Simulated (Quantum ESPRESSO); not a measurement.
**Geometry relaxation, with input and output: AlAs (part 2 of 3)**

Continued. System: AlAs (2 atoms in the cell). Method: Kohn-Sham DFT of a periodic cell, PBEsol, spin-orbit coupling, PseudoDojo 0.4 FR PBEsol standard, no spin polarisation (Quantum ESPRESSO 7.5); cutoff 1142.88 eV, 3×3×3 k-mesh, fixed occupations. The structure derives from an entry of the Crystallography Open Database.

Geometry of the input (Å; fractional positions):
```
0.0000  2.8304  2.8304
2.8304  0.0000  2.8304
2.8304  2.8304  0.0000
As 0.7404  0.7482  0.7499
Al -0.0087  0.0098  0.0046
```

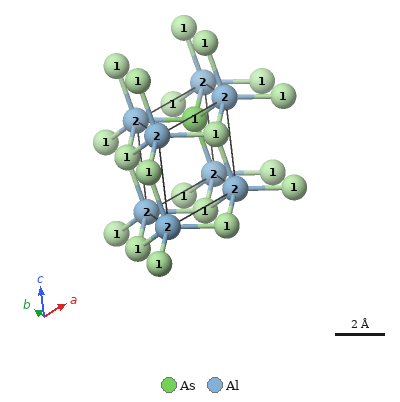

Figure 1. The starting structure (ball-and-stick view of the cell of the calculation, seen slightly off an axis; neighbours outside the cell are drawn fainter; atoms are numbered from 1 in the order of the input).

### What the program printed, continued
```
   -28.2427 -28.2427 -28.2356 -28.2356 -27.5189 -27.5189 -27.5090 -27.5090
   -27.5073 -27.5073  -5.3784  -5.3784   6.2978   6.2978   6.5616   6.5616
     6.6951   6.6951   8.4436   8.4436  10.6508  10.6508  10.7159  10.7159
    10.7500  10.7500  15.1817  15.1818  15.4768  15.4769

          k = 0.2357 0.2357-0.2357 (  3960 PWs)   bands (ev):

   -28.2422 -28.2422 -28.2352 -28.2352 -27.5183 -27.5183 -27.5089 -27.5089
   -27.5068 -27.5068  -4.4152  -4.4151   1.9341   1.9351   5.7343   5.7355
     5.9726   5.9734   8.7747   8.7750  11.1817  11.1834  11.3765  11.3780
    13.8539  13.8551  15.4095  15.4130  15.4987  15.5033

          k = 0.4714 0.0000-0.0000 (  3992 PWs)   bands (ev):

   -28.2422 -28.2422 -28.2351 -28.2351 -27.5182 -27.5182 -27.5084 -27.5084
   -27.5069 -27.5069  -4.0757  -4.0756   2.1789   2.1800   4.6123   4.6133
     4.7700   4.7707   8.3394   8.3394   9.3825   9.3831  14.5526  14.5649
    14.6453  14.6482  15.4359  15.4492  17.4323  17.4325

          k =-0.0000-0.4714 0.4714 (  3977 PWs)   bands (ev):

   -28.2421 -28.2418 -28.2351 -28.2350 -27.5181 -27.5177 -27.5085 -27.5083
   -27.5069 -27.5068  -3.5069  -3.5054   1.3292   1.3999   2.8485   2.9469
     5.0035   5.0064   9.0073   9.0155  12.6635  12.7278  13.6661  13.6693
    14.0613  14.0862  14.2907  14.3455  15.3710  15.3773

          k =-0.2357-0.2357-0.2357 (  3960 PWs)   bands (ev):

   -28.2425 -28.2425 -28.2350 -28.2350 -27.5186 -27.5186 -27.5085 -27.5085
   -27.5069 -27.5068  -4.4310  -4.4310   2.0409   2.0412   5.7177   5.7183
     5.9031   5.9033   8.7211   8.7212  11.1913  11.1923  11.2610  11.2628
    13.8695  13.8698  15.5238  15.5259  15.5586  15.5661

          k =-0.2357 0.2357 0.2357 (  3960 PWs)   bands (ev):

   -28.2423 -28.2423 -28.2352 -28.2352 -27.5183 -27.5183 -27.5090 -27.5090
   -27.5067 -27.5067  -4.4178  -4.4177   1.9509   1.9519   5.7253   5.7263
     5.9684   5.9693   8.7657   8.7660  11.1701  11.1719  11.3713  11.3730
    13.8563  13.8574  15.4219  15.4253  15.5152  15.5193

          k = 0.2357-0.2357 0.2357 (  3960 PWs)   bands (ev):

   -28.2422 -28.2422 -28.2353 -28.2353 -27.5183 -27.5182 -27.5085 -27.5085
   -27.5073 -27.5072  -4.4109  -4.4108   1.9058   1.9066   5.7543   5.7552
     5.9748   5.9755   8.7905   8.7907  11.2122  11.2139  11.3741  11.3758
    13.8501  13.8512  15.3921  15.3952  15.4675  15.4727

          k = 0.0000 0.4714-0.0000 (  3992 PWs)   bands (ev):

   -28.2422 -28.2422 -28.2351 -28.2351 -27.5182 -27.5182 -27.5087 -27.5087
   -27.5067 -27.5067  -4.0755  -4.0754   2.1759   2.1776   4.6243   4.6261
     4.7612   4.7619   8.3415   8.3415   9.3788   9.3796  14.5490  14.5660
    14.6435  14.6460  15.4365  15.4558  17.4342  17.4345

          k =-0.0000 0.0000 0.4714 (  3992 PWs)   bands (ev):

   -28.2422 -28.2422 -28.2351 -28.2351 -27.5182 -27.5182 -27.5086 -27.5085
   -27.5068 -27.5068  -4.0756  -4.0755   2.1775   2.1789   4.6177   4.6193
     4.7659   4.7669   8.3404   8.3404   9.3808   9.3815  14.5504  14.5659
    14.6432  14.6484  15.4361  15.4524  17.4332  17.4335

          k = 0.0000 0.4714 0.4714 (  3977 PWs)   bands (ev):

   -28.2422 -28.2421 -28.2350 -28.2347 -27.5182 -27.5181 -27.5085 -27.5083
   -27.5067 -27.5065  -3.5266  -3.5254   1.4122   1.4826   2.8837   2.9816
     4.9044   4.9072   8.8975   8.9051  12.7607  12.8261  13.7708  13.7734
    13.9719  13.9905  14.3598  14.4063  15.3133  15.3195

          k =-0.4714 0.0000-0.4714 (  3977 PWs)   bands (ev):

   -28.2421 -28.2421 -28.2350 -28.2348 -27.5182 -27.5180 -27.5084 -27.5082
   -27.5068 -27.5067  -3.5206  -3.5193   1.3853   1.4556   2.8752   2.9729
     4.9343   4.9370   8.9314   8.9392  12.7255  12.7903  13.7384  13.7411
    13.9995  14.0189  14.3469  14.3951  15.3292  15.3353

          k = 0.4714 0.0000-0.4714 (  3977 PWs)   bands (ev):

   -28.2421 -28.2419 -28.2351 -28.2349 -27.5181 -27.5178 -27.5088 -27.5087
   -27.5066 -27.5064  -3.5127  -3.5113   1.3538   1.4246   2.8568   2.9552
     4.9769   4.9803   8.9717   8.9797  12.6952  12.7599  13.7001  13.7037
    14.0280  14.0498  14.3090  14.3597  15.3619  15.3685

          k = 0.4714 0.4714-0.0000 (  3977 PWs)   bands (ev):

   -28.2422 -28.2421 -28.2350 -28.2348 -27.5182 -27.5180 -27.5085 -27.5083
   -27.5067 -27.5066  -3.5243  -3.5231   1.4022   1.4726   2.8803   2.9781
     4.9158   4.9187   8.9097   8.9174  12.7480  12.8132  13.7590  13.7619
    13.9813  14.0001  14.3547  14.4017  15.3202  15.3263

          k =-0.4714 0.4714 0.0000 (  3977 PWs)   bands (ev):

   -28.2421 -28.2419 -28.2351 -28.2350 -27.5181 -27.5177 -27.5086 -27.5085
   -27.5068 -27.5067  -3.5090  -3.5076   1.3381   1.4088   2.8519   2.9502
     4.9936   4.9967   8.9942   9.0024  12.6745  12.7389  13.6785  13.6819
    14.0493  14.0729  14.2983  14.3514  15.3673  15.3737

     highest occupied, lowest unoccupied level (ev):     6.6951    8.3394

!    total energy              =    -216.49828609 Ry
     estimated scf accuracy    <          3.4E-10 Ry

     The total energy is the sum of the following terms:
     one-electron contribution =    -135.34951557 Ry
     hartree contribution      =      75.08558271 Ry
     xc contribution           =     -49.19874170 Ry
     ewald contribution        =    -107.03561153 Ry

     convergence has been achieved in   5 iterations

     Forces acting on atoms (cartesian axes, Ry/au):

     atom    1 type  1   force =     0.01028753    0.00356340    0.00787089
     atom    2 type  2   force =    -0.01028753   -0.00356340   -0.00787089

     Total force =     0.018999     Total SCF correction =     0.000187
     Energy error            =      7.1E-04 Ry
     Gradient error          =      1.0E-02 Ry/Bohr

     number of scf cycles    =   2
     number of bfgs steps    =   1

     energy             old  =    -216.4975716404 Ry
     energy             new  =    -216.4982860937 Ry

     CASE: energy            _new < energy            _old

     new trust radius        =       0.0229132046 bohr
     new conv_thr            =       0.0000000001 Ry

ATOMIC_POSITIONS (alat)
As               1.0638159072        1.0551160439        1.0559914542
Al               0.0057085544       -0.0042634439       -0.0026229683

     NEW-OLD atomic charge density approx. for the potential

     Self-consistent Calculation

     iteration #  1     ecut=    84.00 Ry     beta= 0.50
     Davidson diagonalization with overlap
     ethr =  1.00E-06,  avg # of iterations =  5.4

     total energy              =    -216.49870984 Ry
     estimated scf accuracy    <       0.00002328 Ry

     iteration #  2     ecut=    84.00 Ry     beta= 0.50
     Davidson diagonalization with overlap
     ethr =  1.29E-07,  avg # of iterations =  1.5

     total energy              =    -216.49871134 Ry
     estimated scf accuracy    <       0.00000341 Ry

     iteration #  3     ecut=    84.00 Ry     beta= 0.50
     Davidson diagonalization with overlap
     ethr =  1.90E-08,  avg # of iterations =  1.9

     total energy              =    -216.49871161 Ry
     estimated scf accuracy    <       0.00000016 Ry

     iteration #  4     ecut=    84.00 Ry     beta= 0.50
     Davidson diagonalization with overlap
     ethr =  8.71E-10,  avg # of iterations =  3.0

     total energy              =    -216.49871165 Ry
     estimated scf accuracy    <          8.5E-09 Ry

     iteration #  5     ecut=    84.00 Ry     beta= 0.50
     Davidson diagonalization with overlap
     ethr =  4.70E-11,  avg # of iterations =  2.9

     End of self-consistent calculation

          k = 0.0000 0.0000 0.0000 (  3943 PWs)   bands (ev):

   -28.2402 -28.2402 -28.2376 -28.2376 -27.5167 -27.5167 -27.5091 -27.5091
   -27.5087 -27.5087  -5.3776  -5.3776   6.3159   6.3159   6.5969   6.5969
     6.6441   6.6441   8.4444   8.4444  10.6763  10.6763  10.7117  10.7117
    10.7267  10.7267  15.1842  15.1842  15.4768  15.4768

          k = 0.2357 0.2357-0.2357 (  3960 PWs)   bands (ev):

   -28.2398 -28.2398 -28.2372 -28.2372 -27.5161 -27.5161 -27.5091 -27.5091
   -27.5082 -27.5082  -4.4163  -4.4162   1.9492   1.9495   5.7547   5.7553
     5.9408   5.9411   8.7688   8.7689  11.2344  11.2356  11.3090  11.3109
    13.8592  13.8596  15.4469  15.4487  15.4851  15.4926

          k = 0.4714 0.0000-0.0000 (  3992 PWs)   bands (ev):

   -28.2397 -28.2397 -28.2371 -28.2370 -27.5159 -27.5159 -27.5086 -27.5086
   -27.5083 -27.5083  -4.0745  -4.0744   2.1796   2.1801   4.6241   4.6246
     4.7588   4.7589   8.3427   8.3427   9.3812   9.3814  14.5574  14.5619
    14.6466  14.6470  15.4400  15.4451  17.4334  17.4335

          k =-0.0000-0.4714 0.4714 (  3977 PWs)   bands (ev):

   -28.2396 -28.2394 -28.2371 -28.2370 -27.5158 -27.5155 -27.5087 -27.5085
   -27.5083 -27.5082  -3.5118  -3.5104   1.3562   1.4270   2.8596   2.9579
     4.9714   4.9742   8.9731   8.9811  12.6978  12.7623  13.7008  13.7037
    14.0351  14.0574  14.3116  14.3636  15.3481  15.3542

          k =-0.2357-0.2357-0.2357 (  3960 PWs)   bands (ev):

   -28.2400 -28.2400 -28.2370 -28.2370 -27.5162 -27.5162 -27.5090 -27.5090
   -27.5081 -27.5080  -4.4223  -4.4223   1.9897   1.9898   5.7429   5.7431
     5.9203   5.9205   8.7479   8.7480  11.2367  11.2370  11.2666  11.2692
    13.8650  13.8652  15.4883  15.4900  15.5096  15.5200

          k =-0.2357 0.2357 0.2357 (  3960 PWs)   bands (ev):

   -28.2398 -28.2398 -28.2372 -28.2372 -27.5161 -27.5161 -27.5091 -27.5091
   -27.5081 -27.5081  -4.4171  -4.4170   1.9545   1.9549   5.7522   5.7527
     5.9390   5.9393   8.7660   8.7661  11.2305  11.2317  11.3076  11.3095
    13.8599  13.8604  15.4508  15.4525  15.4915  15.4954

          k = 0.2357-0.2357 0.2357 (  3960 PWs)   bands (ev):

   -28.2397 -28.2397 -28.2373 -28.2373 -27.5160 -27.5160 -27.5089 -27.5089
   -27.5083 -27.5083  -4.4150  -4.4150   1.9411   1.9415   5.7591   5.7595
     5.9429   5.9431   8.7732   8.7732  11.2425  11.2437  11.3088  11.3109
    13.8581  13.8585  15.4417  15.4430  15.4758  15.4831

          k = 0.0000 0.4714-0.0000 (  3992 PWs)   bands (ev):

   -28.2397 -28.2397 -28.2371 -28.2370 -27.5159 -27.5159 -27.5088 -27.5088
   -27.5082 -27.5082  -4.0744  -4.0744   2.1792   2.1798   4.6256   4.6263
     4.7576   4.7578   8.3430   8.3430   9.3807   9.3810  14.5564  14.5625
    14.6464  14.6468  15.4395  15.4465  17.4336  17.4337

          k =-0.0000 0.0000 0.4714 (  3992 PWs)   bands (ev):

   -28.2397 -28.2397 -28.2371 -28.2370 -27.5159 -27.5159 -27.5087 -27.5087
   -27.5082 -27.5082  -4.0745  -4.0744   2.1794   2.1800   4.6248   4.6254
     4.7582   4.7584   8.3428   8.3428   9.3810   9.3812  14.5569  14.5622
    14.6464  14.6470  15.4397  15.4458  17.4335  17.4336

          k = 0.0000 0.4714 0.4714 (  3977 PWs)   bands (ev):

   -28.2397 -28.2396 -28.2370 -28.2367 -27.5159 -27.5156 -27.5088 -27.5087
   -27.5081 -27.5080  -3.5188  -3.5175   1.3859   1.4566   2.8717   2.9699
     4.9365   4.9392   8.9338   8.9416  12.7332  12.7981  13.7385  13.7412
    14.0024  14.0225  14.3353  14.3843  15.3285  15.3346

          k =-0.4714 0.0000-0.4714 (  3977 PWs)   bands (ev):

   -28.2396 -28.2396 -28.2370 -28.2368 -27.5159 -27.5156 -27.5087 -27.5086
   -27.5081 -27.5081  -3.5171  -3.5158   1.3783   1.4489   2.8689   2.9671
     4.9452   4.9480   8.9437   8.9516  12.7236  12.7884  13.7290  13.7317
    14.0106  14.0312  14.3303  14.3799  15.3332  15.3393

          k = 0.4714 0.0000-0.4714 (  3977 PWs)   bands (ev):

   -28.2396 -28.2394 -28.2371 -28.2369 -27.5158 -27.5155 -27.5089 -27.5088
   -27.5081 -27.5080  -3.5136  -3.5122   1.3636   1.4344   2.8624   2.9607
     4.9631   4.9659   8.9630   8.9710  12.7069  12.7715  13.7105  13.7134
    14.0262  14.0478  14.3173  14.3683  15.3441  15.3503

          k = 0.4714 0.4714-0.0000 (  3977 PWs)   bands (ev):

   -28.2397 -28.2396 -28.2370 -28.2368 -27.5159 -27.5156 -27.5087 -27.5086
   -27.5081 -27.5080  -3.5181  -3.5168   1.3829   1.4535   2.8706   2.9688
     4.9400   4.9428   8.9377   8.9456  12.7294  12.7942  13.7347  13.7375
    14.0056  14.0259  14.3333  14.3825  15.3304  15.3366

          k =-0.4714 0.4714 0.0000 (  3977 PWs)   bands (ev):

   -28.2396 -28.2394 -28.2371 -28.2369 -27.5158 -27.5155 -27.5087 -27.5086
   -27.5082 -27.5081  -3.5125  -3.5111   1.3592   1.4299   2.8607   2.9590
     4.9681   4.9709   8.9691   8.9771  12.7014  12.7659  13.7046  13.7075
    14.0315  14.0536  14.3140  14.3656  15.3465  15.3526

     highest occupied, lowest unoccupied level (ev):     6.6441    8.3427

!    total energy              =    -216.49871165 Ry
     estimated scf accuracy    <          7.9E-11 Ry

     The total energy is the sum of the following terms:
     one-electron contribution =    -135.34541464 Ry
     hartree contribution      =      75.08363665 Ry
     xc contribution           =     -49.19863647 Ry
     ewald contribution        =    -107.03829719 Ry

     convergence has been achieved in   5 iterations

     Forces acting on atoms (cartesian axes, Ry/au):

     atom    1 type  1   force =     0.00371162    0.00179699    0.00295345
     atom    2 type  2   force =    -0.00371162   -0.00179699   -0.00295345

     Total force =     0.007173     Total SCF correction =     0.000030
     Energy error            =      4.3E-04 Ry
     Gradient error          =      3.7E-03 Ry/Bohr

     number of scf cycles    =   3
     number of bfgs steps    =   2

     energy             old  =    -216.4982860937 Ry
     energy             new  =    -216.4987116473 Ry

     CASE: energy            _new < energy            _old

     new trust radius        =       0.0138613507 bohr
     new conv_thr            =            3.7E-11 Ry

ATOMIC_POSITIONS (alat)
As               1.0651848209        1.0556964985        1.0570625295
Al               0.0043396407       -0.0048438985       -0.0036940436

     NEW-OLD atomic charge density approx. for the potential

     Self-consistent Calculation

     iteration #  1     ecut=    84.00 Ry     beta= 0.50
     Davidson diagonalization with overlap
     ethr =  1.00E-06,  avg # of iterations =  5.0

     Threshold (ethr) on eigenvalues was too large:
     Diagonalizing with lowered threshold

     Davidson diagonalization with overlap
     ethr =  4.52E-08,  avg # of iterations =  2.1

     total energy              =    -216.49877865 Ry
     estimated scf accuracy    <       0.00000884 Ry

     iteration #  2     ecut=    84.00 Ry     beta= 0.50
     Davidson diagonalization with overlap
     ethr =  4.91E-08,  avg # of iterations =  1.1

     total energy              =    -216.49877901 Ry
     estimated scf accuracy    <       0.00000125 Ry

     iteration #  3     ecut=    84.00 Ry     beta= 0.50
     Davidson diagonalization with overlap
     ethr =  6.93E-09,  avg # of iterations =  1.6

     total energy              =    -216.49877909 Ry
     estimated scf accuracy    <       0.00000007 Ry

     iteration #  4     ecut=    84.00 Ry     beta= 0.50
     Davidson diagonalization with overlap
     ethr =  3.63E-10,  avg # of iterations =  2.3

     total energy              =    -216.49877910 Ry
     estimated scf accuracy    <          4.2E-09 Ry

     iteration #  5     ecut=    84.00 Ry     beta= 0.50
     Davidson diagonalization with overlap
     ethr =  2.34E-11,  avg # of iterations =  3.6

     total energy              =    -216.49877910 Ry
     estimated scf accuracy    <          3.8E-11 Ry

     iteration #  6     ecut=    84.00 Ry     beta= 0.50
     Davidson diagonalization with overlap
     ethr =  2.11E-13,  avg # of iterations =  3.9

     End of self-consistent calculation

          k = 0.0000 0.0000 0.0000 (  3943 PWs)   bands (ev):

   -28.2389 -28.2389 -28.2388 -28.2388 -27.5163 -27.5163 -27.5091 -27.5091
   -27.5091 -27.5091  -5.3774  -5.3774   6.3191   6.3191   6.6176   6.6176
     6.6206   6.6206   8.4445   8.4445  10.6830  10.6830  10.7149  10.7149
    10.7164  10.7164  15.1846  15.1846  15.4768  15.4768

          k = 0.2357 0.2357-0.2357 (  3960 PWs)   bands (ev):

   -28.2387 -28.2387 -28.2382 -28.2382 -27.5157 -27.5157 -27.5092 -27.5092
   -27.5084 -27.5084  -4.4175  -4.4175   1.9587   1.9587   5.7559   5.7559
     5.9324   5.9326   8.7642   8.7643  11.2552  11.2553  11.2789  11.2818
    13.8611  13.8611  15.4639  15.4640  15.4836  15.4934

          k = 0.4714 0.0000-0.0000 (  3992 PWs)   bands (ev):

   -28.2386 -28.2386 -28.2381 -28.2381 -27.5155 -27.5155 -27.5088 -27.5088
   -27.5086 -27.5086  -4.0743  -4.0743   2.1799   2.1800   4.6261   4.6262
     4.7570   4.7570   8.3432   8.3432   9.3811   9.3811  14.5596  14.5599
    14.6469  14.6469  15.4423  15.4427  17.4335  17.4335

          k =-0.0000-0.4714 0.4714 (  3977 PWs)   bands (ev):

   -28.2385 -28.2385 -28.2381 -28.2379 -27.5154 -27.5151 -27.5089 -27.5088
   -27.5083 -27.5083  -3.5154  -3.5140   1.3722   1.4430   2.8660   2.9643
     4.9527   4.9554   8.9522   8.9601  12.7173  12.7820  13.7212  13.7240
    14.0179  14.0390  14.3240  14.3743  15.3369  15.3431

          k =-0.2357-0.2357-0.2357 (  3960 PWs)   bands (ev):
```

The PBEsol relaxation with spin-orbit coupling behind this (2 atoms in its input) needed 3.6 min (wall time) on one thread of Arm Neoverse V1. The command was `OMP_NUM_THREADS=1 pw.x -in pw.in > pw.out`. The host was shared, so the time is rough.
